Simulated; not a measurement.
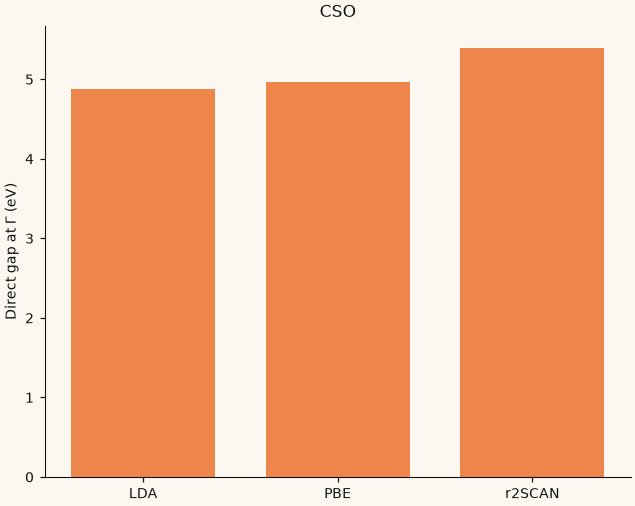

Direct gap at Γ, by several methods on one cell of CSO, space group R3m (No. 160), 3 atoms in the primitive cell, volume scaled by a factor 1.04; a = 6.675 Å, c = 6.150 Å (hexagonal axes). All runs are without spin-orbit coupling and carry no moments. The smallest gap is indirect or lies off these points.

| method | program | Γ (eV) |
| --- | --- | --- |
| LDA | LAPW | 4.88 |
| PBE | LAPW | 4.97 |
| r2SCAN | LAPW | 5.40 |

Estimate the PBE0 values. It was run as: PBE0 with D3(BJ) dispersion, SPMS NC, 4×4×4 k mesh, 1034 eV cutoff, fixed occupations.

Exact exchange opens the gap over the semilocal values shown, the highest of which is 5.40 eV (r2SCAN) at Γ. PBE0 gives 7.07 eV at Γ, which is +2.10 eV from PBE at Γ.

How do the methods rank at Γ?

From low to high: LDA 4.88, PBE 4.97, r2SCAN 5.40, PBE0 7.07 eV.

Settings. LDA: all-electron LAPW, 7×7×7 k mesh, Fermi-Dirac smearing of 0.05 eV. PBE: all-electron LAPW, 7×7×7 k mesh, Fermi-Dirac smearing of 0.05 eV. r2SCAN: all-electron LAPW, 7×7×7 k mesh, Fermi-Dirac smearing of 0.05 eV.

These are four of the 5 methods that were run on this cell. The runs come from different bases and meshes, which adds differences of its own. The cell comes from a database of computed structures, and whether it is the stable form of this composition wasn't checked. LDA, GGA and most meta-GGA functionals understate gaps. PBE0: the potentials were made for another functional. Over all k points computed the smallest gap is 4.70 eV in LDA, 4.82 eV in PBE, 5.27 eV in r2SCAN and 6.94 eV in PBE0, and such a mesh can miss a smaller one.

Wall-clock times with 3 atoms in the input: PBE single point, 42 s; PBE0+D3(BJ) single point, 55 s; LDA single point, 78 s; r2SCAN single point, 85 s. They ran on 2 threads of various AMD EPYC and Intel Xeon processors. Launch command of the longest: `dft run input.yaml --threads 2 --pin off --max-ram 6144MiB --backend cpu --events-out ev --progress --plain --runs-dir out`. This isn't a like-for-like benchmark. The hosts were shared, and the program was a development build.
